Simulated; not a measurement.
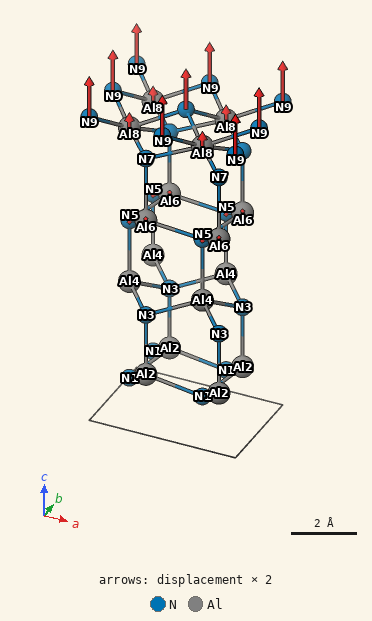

A constrained relaxation of a slab of composition Al4N5 (cut from the P6_3mc phase). The starting structure is drawn; red arrows show the displacements, magnified 2 times.

Style: ball-and-stick. Shown: the 2 × 2 repeat of the cell, outlined in the plane, without the vacuum, slightly off an axis.

Case: N put at a hollow Al-N site. The slab is the (0 0 1) face of AlN with N on it. 4 atoms are held fixed.

Level of theory: DFT r2SCAN, scalar-relativistic, plane waves, PAW.

The input:
```yaml
crystal:
  lattice:
    - [3.106665338, 0.0, 0.0]
    - [-1.553332669, 2.6904511037, 0.0]
    - [0.0, 0.0, 27.0569797326]
  atoms:
    - { symbol: "N", position: [0.3333333333, 0.6666666667, 0.3141518412] }
    - { symbol: Al, position: [0.6666666667, 0.3333333333, 0.3359344817] }
    - { symbol: "N", position: [0.6666666667, 0.3333333333, 0.4061503734] }
    - { symbol: Al, position: [0.3333333333, 0.6666666667, 0.427933014] }
    - { symbol: "N", position: [0.3333333333, 0.6666666667, 0.5001793777] }
    - { symbol: Al, position: [0.6666666667, 0.3333333333, 0.518033107] }
    - { symbol: "N", position: [0.6666666667, 0.3333333333, 0.5910704309] }
    - { symbol: Al, position: [0.3333333333, 0.6666666667, 0.6099840395] }
    - { symbol: "N", position: [0.0, 0.0, 0.6358553676], spin: 3.0 }
basis:
  ecutwfc: 500
kpoints:
  mp_grid: { grid: [9, 9, 1] }
hamiltonian:
  xc: r2scan
scf:
  occupations: { method: gaussian, width: 0.05 }
output:
  forces: true
  eigenvalues: true
  populations: true
  write_density: true
  write_potential: true
  elf: true
  volumetric_format: npy
magnetization:
  spin_polarized: true
relax:
  adjacent_minimum: "off"
  f_tol: 0.03
  max_steps: 70
  constraints: [{ sites: [0, 1, 2, 3] }]
efield:
  axis: 3
  dipole_correction: true
  ramp_width: 0.04
```

Command:
```bash
dft run input.yaml --threads 2 --pin off --max-ram 5120MiB --backend cpu --events-out ev --progress --plain --runs-dir out
```

Which element moves most?

Nitrogen: up to 0.66 Å, against 0.25 Å for aluminium.

What did the optimiser do to the structure, and how much energy did it gain?

The largest move is that of N9, 0.66 Å along the normal (+c). By element the largest moves are N 0.66 Å, Al 0.25 Å. The lattice vectors keep their values. Among the contacts that change: Al8–N9 1.925 → 2.108 Å, Al6–N7 1.976 → 1.869 Å, N7–Al8 1.865 → 1.965 Å, Al4–N5 1.955 → 1.878 Å. Among the angles between lasting bonds that change: Al8–N9–Al8 107.6° → 94.9°, N9–Al8–N9 107.6° → 94.9°, N7–Al8–N9 69.6° → 80.0°. Over 6 geometry steps the energy falls by 1.954 eV per cell of the calculation. The largest force component left free by the constraints goes from 6.4 to 0.013 eV/Å. The run may lie on a higher electronic state than the lowest, so the end point isn't shown to be the ground-state structure.

Limits of the set-up: the periodic images lie only 3.1 Å apart, so the values are limited by the cell's size.

Run time: the r2SCAN relaxation behind this (9 atoms in its input) took 72 s of wall time on 2 threads of AMD EPYC 9R45 (Zen 5), with a peak memory of 1 GiB. The host was shared, and the program was a development build.
